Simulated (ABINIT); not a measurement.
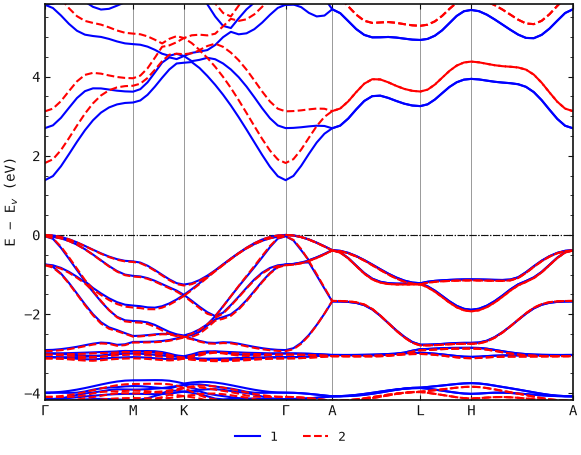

Band structures of wurtzite AgI, space group P6_3mc (No. 186), 4 atoms in the cell (a = 4.590 Å, c = 7.520 Å (hexagonal axes)), by two methods on the same cell. Each is counted from its own valence-band top.

> Which curve is which? The methods: r2SCAN, PBE.

1 is PBE; 2 is r2SCAN. PBE gives a gap of 1.38 eV along the path and r2SCAN gives a gap of 1.82 eV along the path.

Settings. PBE: JTH PAW PBE v2.0, no spin polarisation, no spin-orbit coupling, 7×7×4 k mesh, 463 eV cutoff, Fermi-Dirac smearing of 0.05 eV (ABINIT 10.8.3 (patched build)). r2SCAN: JTH PAW PBE v2.0, no spin polarisation, no spin-orbit coupling, 7×7×4 k mesh, 544 eV cutoff, Fermi-Dirac smearing of 0.05 eV (ABINIT 10.8.3 (patched build)).

Bands are joined in order of energy. Spin-orbit coupling is left out, which matters for I. LDA, GGA and most meta-GGA functionals understate gaps. r2SCAN: the PAW data sets were made with another functional.

Wall-clock times with 4 atoms in the input: PBE band structure, 44 s; r2SCAN band structure, 2.5 min. They ran on 4 MPI ranks of Arm Neoverse V1. Launch command: `mpirun --bind-to none -np 4 abinit run.abi > log 2>&1`. This isn't a like-for-like benchmark. The hosts were shared, so the times are rough.
